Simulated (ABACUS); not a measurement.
## Electronic-structure run, with input and output: BaBrF (part 1 of 2)

BaBrF (P4/nmm, 6 atoms in the cell), computed with Kohn-Sham DFT of a periodic cell, r2SCAN, SG15 ONCV 1.2 PBE, no spin polarisation (ABACUS 3.10.1).

The structure derives from an entry of the Crystallography Open Database.

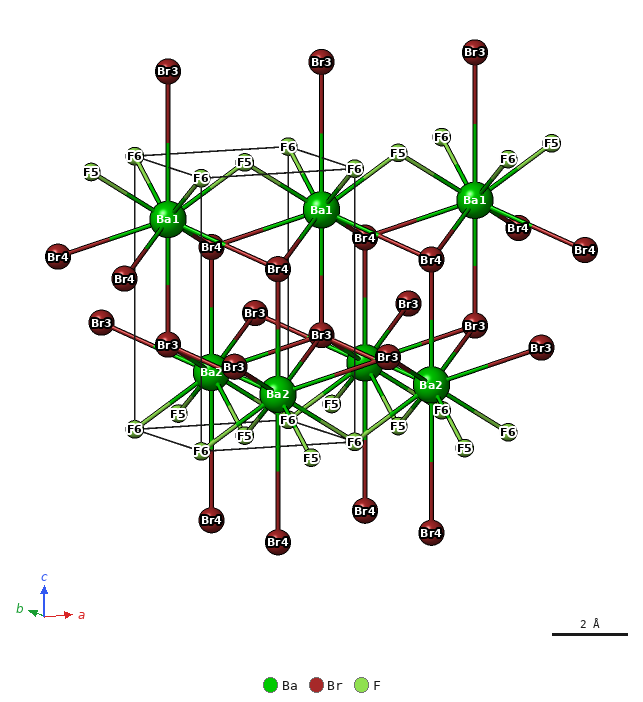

**Figure 1.** The structure (ball-and-stick view of the cell of the calculation, repeated 2 × 1 × 1, seen slightly off an axis; bonded neighbours outside the cell are drawn too; atoms are numbered from 1 in the order of the input). An atom can appear more than once, as a periodic image.

Summary

| quantity | value |
| --- | --- |
| outcome | converged |
| space group (tolerance 0.01 Å) | P4/nmm (129) |
| electrons treated | 48 |
| free energy | −3452.0065 eV |
| Fermi energy | 6.112 eV |
| gap on the k-point mesh | 5.36 eV |
| pressure | 0.35 GPa |
| largest force (length of the vector) | 0.038 eV/Å |
| hardware | 4 threads of AMD EPYC (Zen 3), 192 GiB of memory available, shared host |
| wall time | 2.2 min (CPU time 8.7 min) |
| peak memory | 1.4 GiB |

Input
```
INPUT_PARAMETERS
suffix              BaBrF
calculation         scf
basis_type          pw
pseudo_dir          ./
latname             st
symmetry            1
dft_functional      MGGA_X_R2SCAN+MGGA_C_R2SCAN
ecutwfc             97
pseudo_rcut         7
nspin               1
nbands              35
ks_solver           dav
smearing_method     fd
smearing_sigma      0.00367493
scf_thr             1e-08
scf_nmax            100
mixing_type         broyden
mixing_beta         0.7
cal_force           1
cal_stress          1
mixing_tau          1
out_chg             1
kpar                4
```

File STRU
```
ATOMIC_SPECIES
Ba 137.3270 Ba_ONCV_PBE-1.2.upf
Br 79.9040 Br_ONCV_PBE-1.2.upf
F 18.9984 F_ONCV_PBE-1.2.upf

LATTICE_CONSTANT
8.5188853698

LATTICE_PARAMETERS
1.6506211180

ATOMIC_POSITIONS
Direct

Ba
0.0
2
0.0000000000 0.5000000000 0.8089000000 1 1 1
0.5000000000 0.0000000000 0.1911000000 1 1 1

Br
0.0
2
0.0000000000 0.5000000000 0.3503000000 1 1 1
0.5000000000 0.0000000000 0.6497000000 1 1 1

F
0.0
2
0.5000000000 0.5000000000 0.0000000000 1 1 1
0.0000000000 0.0000000000 0.0000000000 1 1 1
```

File KPT
```
K_POINTS
0
Gamma
4 4 3 0 0 0
```

Launch command:
```bash
OMP_NUM_THREADS=1 mpirun -np 4 abacus > log
```

Log
```
ABACUS v3.10.1

               Atomic-orbital Based Ab-initio Computation at UStc

 ------------------------------------------------------------------------------------

 READING GENERAL INFORMATION
                           global_out_dir = OUT.BaBrF/
                           global_in_card = INPUT
                               pseudo_dir = ./
                              orbital_dir =
                                    DSIZE = 4
                                    GSIZE = 1

 READING UNITCELL INFORMATION
                                    ntype = 3
                  lattice constant (Bohr) = 8.51889
              lattice constant (Angstrom) = 4.508

 READING ATOM TYPE 1
                               atom label = Ba
                      L=0, number of zeta = 1
                      L=1, number of zeta = 1
                      L=2, number of zeta = 1
             number of atom for this type = 2

 READING ATOM TYPE 2
                               atom label = Br
                      L=0, number of zeta = 1
                      L=1, number of zeta = 1
                      L=2, number of zeta = 1
             number of atom for this type = 2

 READING ATOM TYPE 3
                               atom label = F
                      L=0, number of zeta = 1
                      L=1, number of zeta = 1
                      L=2, number of zeta = 1
             number of atom for this type = 2

                        TOTAL ATOM NUMBER = 6
DIRECT COORDINATES
    atom                   x                   y                   z     mag                  vx                  vy                  vz
taud_Ba1            0.0000000000        0.5000000000        0.8089000000  0.0000        0.0000000000        0.0000000000        0.0000000000
taud_Ba2            0.5000000000        0.0000000000        0.1911000000  0.0000        0.0000000000        0.0000000000        0.0000000000
taud_Br1            0.0000000000        0.5000000000        0.3503000000  0.0000        0.0000000000        0.0000000000        0.0000000000
taud_Br2            0.5000000000        0.0000000000        0.6497000000  0.0000        0.0000000000        0.0000000000        0.0000000000
taud_F1            0.5000000000        0.5000000000        0.0000000000  0.0000        0.0000000000        0.0000000000        0.0000000000
taud_F2            0.0000000000        0.0000000000        0.0000000000  0.0000        0.0000000000        0.0000000000        0.0000000000

                          Volume (Bohr^3) = 1020.46
                             Volume (A^3) = 151.216

 Lattice vectors: (Cartesian coordinate: in unit of a_0)
                   +1                  +0                  +0
                   +0                  +1                  +0
                   +0                  +0            +1.65062
 Reciprocal vectors: (Cartesian coordinate: in unit of 2 pi/a_0)
                   +1                  -0                  +0
                   -0                  +1                  -0
                   +0                  -0           +0.605833
 The esolver type has been set to : ksdft_pw

                PAO radial cut off (Bohr) = 7

 Read in pseudopotential file is Ba_ONCV_PBE-1.2.upf
                     pseudopotential type = NC
          exchange-correlation functional = PBE
                 nonlocal core correction = 0
                        valence electrons = 10
                                     lmax = 3
                           number of zeta = 0
                     number of projectors = 8
                           L of projector = 0
                           L of projector = 0
                           L of projector = 1
                           L of projector = 1
                           L of projector = 2
                           L of projector = 2
                           L of projector = 3
                           L of projector = 3
 XC functional updated to : MGGA_X_R2SCAN+MGGA_C_R2SCAN
          exchange-correlation functional = MGGA_X_R2SCAN+MGGA_C_R2SCAN
                PAO radial cut off (Bohr) = 7

 Read in pseudopotential file is Br_ONCV_PBE-1.2.upf
                     pseudopotential type = NC
          exchange-correlation functional = PBE
                 nonlocal core correction = 0
                        valence electrons = 7
                                     lmax = 2
                           number of zeta = 0
                     number of projectors = 6
                           L of projector = 0
                           L of projector = 0
                           L of projector = 1
                           L of projector = 1
                           L of projector = 2
                           L of projector = 2
 XC functional updated to : MGGA_X_R2SCAN+MGGA_C_R2SCAN
          exchange-correlation functional = MGGA_X_R2SCAN+MGGA_C_R2SCAN
                PAO radial cut off (Bohr) = 7

 Read in pseudopotential file is F_ONCV_PBE-1.2.upf
                     pseudopotential type = NC
          exchange-correlation functional = PBE
                 nonlocal core correction = 0
                        valence electrons = 7
                                     lmax = 1
                           number of zeta = 0
                     number of projectors = 4
                           L of projector = 0
                           L of projector = 0
                           L of projector = 1
                           L of projector = 1
 XC functional updated to : MGGA_X_R2SCAN+MGGA_C_R2SCAN
          exchange-correlation functional = MGGA_X_R2SCAN+MGGA_C_R2SCAN
     initial pseudo atomic orbital number = 0

 SETUP THE ELECTRONS NUMBER
            electron number of element Ba = 10
      total electron number of element Ba = 20
            electron number of element Br = 7
      total electron number of element Br = 14
             electron number of element F = 7
       total electron number of element F = 14
            AUTOSET number of electrons:  = 48
                           occupied bands = 24
                                   NBANDS = 35
                                   NLOCAL = 54

%%%%%%%%%%%%%%%%%%%%%%%%%%%%%%%%%%%%%%%%%%%%%%%%%%%%%%%%%%%%%%%%%%%%%%%%%%%%%%%%%%%%%%%%%%%%%%%%%%%%%%%%%%
 Warning: the number of valence electrons in pseudopotential > 2 for Ba: [Xe] 6s2
 Pseudopotentials with additional electrons can yield (more) accurate outcomes, but may be less efficient.
 If you're confident that your chosen pseudopotential is appropriate, you can safely ignore this warning.
%%%%%%%%%%%%%%%%%%%%%%%%%%%%%%%%%%%%%%%%%%%%%%%%%%%%%%%%%%%%%%%%%%%%%%%%%%%%%%%%%%%%%%%%%%%%%%%%%%%%%%%%%%

 SETUP THE PLANE WAVE BASIS
 energy cutoff for charge/potential (unit:Ry) = 388
            fft grid for charge/potential = [ 54, 54, 90 ]
                        fft grid division = [ 1, 1, 1 ]
        big fft grid for charge/potential = [ 54, 54, 90 ]
                                     nbxx = 262440
                                     nrxx = 262440

 SETUP PLANE WAVES FOR CHARGE/POTENTIAL
                    number of plane waves = 131793
                         number of sticks = 2241

 PARALLEL PW FOR CHARGE/POTENTIAL
     PROC   COLUMNS(POT)             PW
        1           2241         131793
 --------------- sum -------------------
        1           2241         131793
                            number of |g| = 7526
                                  max |g| = 712.938
                                  min |g| = 0

----------- Double Check Mixing Parameters Begin ------------
mixing_type: broyden
mixing_beta: 0.7
mixing_gg0: 1
mixing_gg0_min: 0.1
mixing_ndim: 8
----------- Double Check Mixing Parameters End ------------

 LATTICE VECTORS: (CARTESIAN COORDINATE: IN UNIT OF A0)
                   +1                  +0                  +0
                   +0                  +1                  +0
                   +0                  +0            +1.65062
                       right hand lattice = 1
                                   NORM_A = 1
                                   NORM_B = 1
                                   NORM_C = 1.65062
                           ALPHA (DEGREE) = 90
                           BETA  (DEGREE) = 90
                           GAMMA (DEGREE) = 90

 The lattice vectors have been changed (STRU_SIMPLE.cif)

(for optimal symmetric configuration:)
                             BRAVAIS TYPE = 5
                     BRAVAIS LATTICE NAME = 05. Tetrogonal P (simple)
                                    ibrav = 5
                                    IBRAV = 5
                                  BRAVAIS = SIMPLE TETROGONAL CELL
                       LATTICE CONSTANT A = 1
                                C/A RATIO = 1.65062
Original cell was already a primitive cell.
                        ROTATION MATRICES = 16
              PURE POINT GROUP OPERATIONS = 8
                   SPACE GROUP OPERATIONS = 16
                                       C2 = 3
                                       C3 = 0
                                       C4 = 0
                                       C6 = 0
                                       S1 = 2
                                       S3 = 0
                                       S4 = 2
                                       S6 = 0
                              POINT GROUP = D_2d
               POINT GROUP IN SPACE GROUP = D_4h

 SETUP K-POINTS
                                    nspin = 1
                   Input type of k points = Monkhorst-Pack(Gamma)
                                   nkstot = 48
                       right hand lattice = 1
(for reciprocal lattice: )
                             BRAVAIS TYPE = 5
                     BRAVAIS LATTICE NAME = 05. Tetrogonal P (simple)
                                    ibrav = 5
                       right hand lattice = 1
(for k-lattice: )
                             BRAVAIS TYPE = 5
                     BRAVAIS LATTICE NAME = 05. Tetrogonal P (simple)
                                    ibrav = 5
                       right hand lattice = 1
                        ROTATION MATRICES = 16
                               nkstot_ibz = 12
K-POINTS REDUCTION ACCORDING TO SYMMETRY
     IBZ    DIRECT_X    DIRECT_Y    DIRECT_Z  WEIGHT  ibz2bz
       1  0.00000000  0.00000000  0.00000000  0.0208       0
       2  0.25000000  0.00000000  0.00000000  0.0833       1
       3  0.50000000  0.00000000  0.00000000  0.0417       2
       4  0.25000000  0.25000000  0.00000000  0.0833       5
       5  0.50000000  0.25000000  0.00000000  0.0833       6
       6  0.50000000  0.50000000  0.00000000  0.0208      10
       7  0.00000000  0.00000000  0.33333333  0.0417      16
       8  0.25000000  0.00000000  0.33333333  0.1667      17
       9  0.50000000  0.00000000  0.33333333  0.0833      18
      10  0.25000000  0.25000000  0.33333333  0.1667      21
      11  0.50000000  0.25000000  0.33333333  0.1667      22
      12  0.50000000  0.50000000  0.33333333  0.0417      26

                               nkstot now = 12
[... K-POINTS DIRECT COORDINATES: 12 rows ...]

           k-point number in this process = 3
       minimum distributed K point number = 3
[... stars of the k points ...]

[... K-POINTS CARTESIAN COORDINATES: 3 rows ...]

[... K-POINTS DIRECT COORDINATES: 3 rows ...]

 SETUP PLANE WAVES FOR WAVE FUNCTIONS
     energy cutoff for wavefunc (unit:Ry) = 97
              fft grid for wave functions = [ 54, 54, 90 ]
                    number of plane waves = 18357
                         number of sticks = 593

 PARALLEL PW FOR WAVE FUNCTIONS
     PROC   COLUMNS(POT)             PW
        1            593          18357
 --------------- sum -------------------
        1            593          18357

 SETUP NONLOCAL PSEUDOPOTENTIALS IN PLANE WAVE BASIS
 Ba non-local projectors:
 projector 1 L=0
 projector 2 L=0
 projector 3 L=1
 projector 4 L=1
 projector 5 L=2
 projector 6 L=2
 projector 7 L=3
 projector 8 L=3
 Br non-local projectors:
 projector 1 L=0
 projector 2 L=0
 projector 3 L=1
 projector 4 L=1
 projector 5 L=2
 projector 6 L=2
 F non-local projectors:
 projector 1 L=0
 projector 2 L=0
 projector 3 L=1
 projector 4 L=1
      TOTAL NUMBER OF NONLOCAL PROJECTORS = 116

 Init Non-Local PseudoPotential table :
 Init Non-Local-Pseudopotential done.

                                     npwx = 16530

 -------------------------------------------
 SELF-CONSISTENT
 -------------------------------------------
                                 init_chg = atomic

 PW ALGORITHM --------------- ION=   1  ELEC=   1--------------------------------
```
